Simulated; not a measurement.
**Nudged elastic band of Si₃₂C (part 3 of 3)**

The same run, continued: Si₃₂C (defect cell, 33 atoms in the cell); DFT PBE, scalar-relativistic, plane waves, PAW, no spin polarisation; cutoff 420 eV, 2×2×2 k-mesh, Gaussian smearing of 0.02 eV. The structure derives from a Materials Project entry. It belongs to a series of runs on one base structure; here: climbing-image band for the jump of C by 2.15 A.

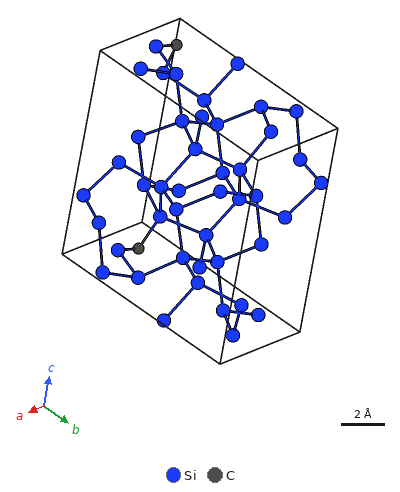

*The structure as given in the input (ball-and-stick view of the cell of the calculation, seen slightly off an axis).*

**The last band as extended XYZ, continued**
```
33
Lattice="-5.7769 3.3353 6.3650 5.7769 -3.3353 6.3650 3.8513 6.6706 -6.3650" Properties=species:S:1:pos:R:3:forces:R:3 image=2 energy=-20591.85824
Si   -0.0019    2.2327    0.4019   -0.0019  -0.0020  -0.0004
Si    0.0315    2.2543    6.8206   -0.0003  -0.0029   0.0017
Si    3.8578    2.2302    0.3910   -0.0049  -0.0003  -0.0005
Si    3.8625    2.2093    6.7500    0.0012   0.0010  -0.0064
Si    1.9246    5.6055    0.3527    0.0028  -0.0029  -0.0045
Si    1.9388    5.4652    6.6246    0.0021  -0.0005  -0.0022
Si   -3.8928    2.2634    6.8155   -0.0014  -0.0001   0.0002
Si    5.7867    5.5596    0.4004   -0.0012   0.0011   0.0018
Si    1.9399    1.1069    3.6018   -0.0021   0.0003   0.0046
Si    1.8817    1.2080    9.9680   -0.0048   0.0012  -0.0045
Si    5.7082    1.0666    3.5989    0.0284  -0.0066  -0.0230
Si    0.0604    4.4430    3.5482    0.0046   0.0123   0.0042
Si    3.8776    4.4539    3.5450    0.0049  -0.0037   0.0009
Si    3.9345    4.3058   -2.7614    0.0051  -0.0021  -0.0024
Si    1.8937    7.7540    3.6151   -0.0038   0.0047  -0.0002
Si   -1.9428    1.6017    3.7800    0.0376   0.0232   0.0049
Si    0.0776    2.2684    2.7681   -0.0201  -0.0221   0.0029
Si   -0.0699    2.2217    9.1843    0.0021   0.0033   0.0049
Si    3.8531    2.2331    2.7609   -0.0003   0.0079  -0.0033
Si   -1.8821    5.4698    2.7606   -0.0002   0.0042  -0.0013
Si    1.9498    5.5765    2.7472   -0.0003  -0.0034  -0.0039
Si    1.9465    5.0363   -3.7965   -0.0187  -0.0111   0.0188
Si    1.9042   -1.1131    2.8141   -0.0017  -0.0025   0.0024
Si    5.7055    5.7052    2.7650   -0.0049   0.0015  -0.0067
Si    1.9265    1.1100    5.9734    0.0012   0.0010  -0.0017
Si    1.9220    1.1314   -0.3873    0.0012   0.0006   0.0068
Si    0.0137    4.4476   -0.4038    0.0006   0.0041   0.0082
Si   -0.0227    4.4242    5.9114    0.0014   0.0019   0.0000
Si    3.9014    4.4110    5.9087   -0.0010  -0.0026   0.0030
Si    3.8482    4.4523   -0.3976    0.0000  -0.0033   0.0007
Si    7.7101    4.4142   -0.3556    0.0009  -0.0012  -0.0007
Si   -1.9296    1.2175    6.0955    0.0009   0.0015   0.0047
C    -2.0197   -0.0362    3.2221   -0.0274  -0.0023  -0.0088
33
Lattice="-5.7769 3.3353 6.3650 5.7769 -3.3353 6.3650 3.8513 6.6706 -6.3650" Properties=species:S:1:pos:R:3:forces:R:3 image=3 energy=-20592.33960
Si   -0.0075    2.2169    0.4053    0.0102  -0.0107   0.0163
Si    0.0269    2.2576    6.8252    0.0122   0.0269   0.0189
Si    3.8489    2.2210    0.3859    0.0039   0.0021  -0.0079
Si    3.8500    2.2053    6.7525   -0.0044   0.0144   0.0091
Si    1.9159    5.6035    0.3638    0.0084   0.0200   0.0320
Si    1.9530    5.4629    6.5620    0.0577   0.0208  -0.1353
Si   -3.8924    2.2496    6.8034    0.0240  -0.0075  -0.0222
Si    5.7752    5.5518    0.4043   -0.0044   0.0070   0.0157
Si    1.9181    1.0965    3.5984   -0.0237   0.0022  -0.0007
Si    1.8727    1.2128    9.9611    0.0038   0.0326  -0.0103
Si    5.8279    1.4126    3.6503    0.3034   0.7614   0.1013
Si    0.0428    4.3959    3.5417   -0.0119  -0.0763  -0.0029
Si    3.8566    4.4520    3.5247   -0.0234   0.0193  -0.0399
Si    3.9866    4.2666   -2.7501    0.1400  -0.0658   0.0295
Si    1.9228    7.8041    3.6005    0.0848   0.1361  -0.0232
Si   -2.0360    1.3640    3.7336   -0.1713  -0.5071  -0.1008
Si    0.0035    2.1874    2.7824   -0.1417  -0.1577   0.0340
Si   -0.0027    2.3815    9.1902    0.1690   0.3691   0.0188
Si    3.8174    2.2334    2.7511   -0.0600   0.0275  -0.0147
Si   -1.8808    5.4469    2.7603    0.0247  -0.0204   0.0040
Si    1.9417    5.5774    2.7512    0.0066   0.0236   0.0113
Si    2.1227    5.0104   -3.9142    0.3943  -0.0248  -0.2380
Si    1.9149   -1.1191    2.8026    0.0489   0.0095  -0.0178
Si    5.6983    5.6954    2.7707    0.0048   0.0037   0.0165
Si    1.9163    1.1035    5.9726    0.0029   0.0092   0.0047
Si    1.9144    1.1213   -0.3960    0.0089   0.0018  -0.0095
Si    0.0053    4.4422   -0.3776    0.0047   0.0091   0.0674
Si   -0.0314    4.4156    5.9034    0.0030   0.0090  -0.0133
Si    3.9091    4.3957    5.8787    0.0407  -0.0110  -0.0531
Si    3.8376    4.4465   -0.3947    0.0002   0.0081   0.0131
Si    7.7000    4.4270   -0.3746    0.0036   0.0520  -0.0400
Si   -1.9306    1.2106    6.0796    0.0228   0.0088  -0.0255
C    -2.4566   -0.3689    3.3786   -0.9431  -0.6929   0.3623
33
Lattice="-5.7769 3.3353 6.3650 5.7769 -3.3353 6.3650 3.8513 6.6706 -6.3650" Properties=species:S:1:pos:R:3:forces:R:3 image=4 energy=-20592.95970
Si   -0.0055    2.1760    0.4532    0.0003  -0.0001  -0.0003
Si    0.0382    2.2515    6.8189    0.0003  -0.0006   0.0012
Si    3.8658    2.2200    0.3954    0.0005  -0.0003  -0.0001
Si    3.8405    2.2135    6.7672   -0.0012  -0.0003   0.0002
Si    1.9047    5.5708    0.3795   -0.0012   0.0000   0.0006
Si    2.0401    5.4894    6.5131   -0.0007   0.0003   0.0021
Si   -3.8482    2.2384    6.7676   -0.0004   0.0010   0.0017
Si    5.7878    5.5481    0.3961    0.0005  -0.0007  -0.0011
Si    1.8208    1.0912    3.5955    0.0010  -0.0002  -0.0011
Si    1.8920    1.2130    9.9604   -0.0003   0.0008  -0.0004
Si    5.6541    1.3917    3.7239   -0.0003  -0.0005   0.0024
Si   -0.0133    4.3336    3.5537    0.0010   0.0001  -0.0002
Si    3.8347    4.4569    3.4801    0.0000   0.0011  -0.0012
Si    4.0688    4.3214   -2.7528   -0.0012  -0.0014  -0.0006
Si    2.0175    7.8522    3.5550    0.0007   0.0012  -0.0010
Si   -2.2256    1.0821    3.7256    0.0008   0.0007   0.0013
Si   -0.1739    2.0399    2.8177    0.0023   0.0009  -0.0002
Si    0.0744    2.4685    9.1829   -0.0013  -0.0026   0.0006
Si    3.6999    2.2281    2.7587   -0.0010  -0.0012  -0.0003
Si   -1.8952    5.4831    2.7702   -0.0008   0.0012   0.0000
Si    1.9010    5.5740    2.7646    0.0015   0.0016   0.0006
Si    2.3377    5.3127   -3.9358   -0.0025   0.0064   0.0038
Si    2.0056   -1.0994    2.7704    0.0015  -0.0002   0.0002
Si    5.6981    5.6874    2.7595    0.0003  -0.0001  -0.0001
Si    1.9206    1.0990    5.9681   -0.0002  -0.0004  -0.0007
Si    1.9341    1.1228   -0.3970   -0.0004   0.0007  -0.0013
Si   -0.0326    4.3996   -0.3115    0.0006  -0.0011   0.0000
Si    0.0019    4.4258    5.9316   -0.0010   0.0020   0.0004
Si    3.9644    4.3818    5.8280    0.0002  -0.0011   0.0010
Si    3.8484    4.4491   -0.3922   -0.0004  -0.0004   0.0002
Si    7.7214    4.4529   -0.4313   -0.0018   0.0010  -0.0013
Si   -1.9012    1.1638    6.0552    0.0004   0.0007  -0.0009
C    -2.7906   -0.6091    3.3593    0.0029  -0.0086  -0.0056
```

The run was set up as follows.

**Input file**
```yaml
crystal:
  lattice:
    - [-5.7769209609, 3.3353068718, 6.3650226989]
    - [5.7769209609, -3.3353068718, 6.3650226989]
    - [3.8512806405, 6.6706137437, -6.3650226989]
  atoms:
    - { symbol: Si, position: [0.2361938375, 0.0701977602, 0.2574516321] }
    - { symbol: Si, position: [0.7444406825, 0.575926314, 0.2522665122] }
    - { symbol: Si, position: [0.115543228, 0.4485809339, 0.5017634464] }
    - { symbol: Si, position: [0.6137669068, 0.9468225972, 0.4982102943] }
    - { symbol: Si, position: [0.4922803964, 0.3236026753, 0.7481225488] }
    - { symbol: Si, position: [0.9785945926, 0.8126489032, 0.7425603996] }
    - { symbol: Si, position: [0.8853008381, 0.1990570581, -8.9208e-06] }
    - { symbol: Si, position: [0.3638544563, 0.6977180222, 0.9999604858] }
    - { symbol: Si, position: [0.319623729, 0.506281562, 0.2593166262] }
    - { symbol: Si, position: [0.8321392214, 0.9891819682, 0.2565396934] }
    - { symbol: Si, position: [0.2068846909, 0.882364477, 0.5319316696] }
    - { symbol: Si, position: [0.6747730405, 0.350144951, 0.4676264667] }
    - { symbol: Si, position: [0.575478028, 0.7326867158, 0.7434185425] }
    - { symbol: Si, position: [0.0602922013, 0.2468302742, 0.7406575933] }
    - { symbol: Si, position: [0.947273689, 0.6182814394, 0.9998928963] }
    - { symbol: Si, position: [0.5122750892, 0.1070020675, 0.0009242964] }
    - { symbol: Si, position: [0.3855912082, 0.2558544952, 0.2265004641] }
    - { symbol: Si, position: [0.9393734396, 0.7659253128, 0.263615472] }
    - { symbol: Si, position: [0.2994220846, 0.6448179283, 0.5091223408] }
    - { symbol: Si, position: [0.7903299633, 0.1356153112, 0.4908067507] }
    - { symbol: Si, position: [0.675512532, 0.5021575686, 0.7361888172] }
    - { symbol: Si, position: [0.1587152114, 0.0287731251, 0.7728085169] }
    - { symbol: Si, position: [0.0585056368, 0.3947216998, -2.42584e-05] }
    - { symbol: Si, position: [0.5684149672, 0.8640853716, 1.0000089208] }
    - { symbol: Si, position: [0.5114128005, 0.6759268932, 0.2494610074] }
    - { symbol: Si, position: [0.0106636457, 0.1779771461, 0.2518307767] }
    - { symbol: Si, position: [0.3853395314, 0.049158808, 0.5057030178] }
    - { symbol: Si, position: [0.8796392153, 0.5434398108, 0.4943825632] }
    - { symbol: Si, position: [0.7587473199, 0.9261262938, 0.7481259269] }
    - { symbol: Si, position: [0.2619163338, 0.4263578688, 0.7505038867] }
    - { symbol: Si, position: [0.1350628622, 0.805337176, 1.0000174229] }
    - { symbol: Si, position: [0.6652528696, 0.3118516422, 0.0003728487] }
    - { symbol: C, position: [0.3276025345, 0.1442454818, -0.0003740484] }
basis:
  ecutwfc: 420
  xc_grid: 2
kpoints:
  mp_grid: { grid: [2, 2, 2], shift: [0.5, 0.5, 0.5] }
hamiltonian:
  xc: pbe
scf:
  occupations: { method: gaussian, width: 0.02 }
output:
  forces: true
neb:
  images: 3
  f_tol: 0.05
  max_iterations: 70
  order_check: false
  final_atoms:
    - { symbol: Si, position: [0.2396604686, 0.075841192, 0.2442969822] }
    - { symbol: Si, position: [0.7453607847, 0.5815601892, 0.2556174368] }
    - { symbol: Si, position: [0.1135871995, 0.4490731068, 0.5005389926] }
    - { symbol: Si, position: [0.6143363543, 0.9470228539, 0.4981692233] }
    - { symbol: Si, position: [0.4899371378, 0.319662824, 0.7499825771] }
    - { symbol: Si, position: [0.9597471304, 0.8131483578, 0.7496271513] }
    - { symbol: Si, position: [0.8662526801, 0.1988737062, 0.0018740731] }
    - { symbol: Si, position: [0.3630836662, 0.6986421312, 0.9994961133] }
    - { symbol: Si, position: [0.3255779154, 0.4801820717, 0.2408776592] }
    - { symbol: Si, position: [0.8346700367, 0.9893846888, 0.2591932493] }
    - { symbol: Si, position: [0.2394087918, 0.8691455048, 0.5234995359] }
    - { symbol: Si, position: [0.6856265604, 0.3590746872, 0.486384528] }
    - { symbol: Si, position: [0.5664943632, 0.7302783002, 0.7500242584] }
    - { symbol: Si, position: [0.0565850328, 0.2609146284, 0.7499910792] }
    - { symbol: Si, position: [0.949487468, 0.6228424314, 1.0138111828] }
    - { symbol: Si, position: [0.4662847886, 0.0962268749, -0.0228085169] }
    - { symbol: Si, position: [0.4181153091, 0.242635523, 0.2180683304] }
    - { symbol: Si, position: [0.9502269595, 0.774855049, 0.2823735333] }
    - { symbol: Si, position: [0.305376271, 0.618718438, 0.4906833738] }
    - { symbol: Si, position: [0.7928607786, 0.1358180318, 0.4934603066] }
    - { symbol: Si, position: [0.677726311, 0.5067185606, 0.7501071037] }
    - { symbol: Si, position: [0.1127249108, 0.0179979325, 0.7490757036] }
    - { symbol: Si, position: [0.049521972, 0.3923132842, 0.0065814575] }
    - { symbol: Si, position: [0.5647077987, 0.8781697258, 1.0093424067] }
    - { symbol: Si, position: [0.509456772, 0.6764190661, 0.2482365536] }
    - { symbol: Si, position: [0.0112330932, 0.1781774028, 0.2517897057] }
    - { symbol: Si, position: [0.3888061625, 0.0548022398, 0.4925483679] }
    - { symbol: Si, position: [0.8805593175, 0.549073686, 0.4977334878] }
    - { symbol: Si, position: [0.7396991619, 0.9259429419, 0.7500089208] }
    - { symbol: Si, position: [0.2611455437, 0.4272819778, 0.7500395142] }
    - { symbol: Si, position: [0.1327196036, 0.8013973247, 1.0018774512] }
    - { symbol: Si, position: [0.6464054074, 0.3123510968, 0.0074396004] }
    - { symbol: C, position: [0.2973974655, -0.0192454818, -0.2496259516] }
```

Launched with:
```bash
dft run input.yaml --threads 4 --pin off --max-ram 8192MiB --backend cpu --events-out ev --progress --plain --runs-dir out
```

**Summary**

```csv
quantity,value
outcome,converged
"highest image above the start",1.101 eV
"highest image above the end",1.101 eV
electrons treated,132
hardware,"4 threads of Intel Xeon (Sapphire Rapids), 16 GiB of memory available, shared host"
wall time,3.1 min (CPU time 9.6 min)
peak memory,2.2 GiB
```

**Remarks**

The order of the saddle point was not checked.
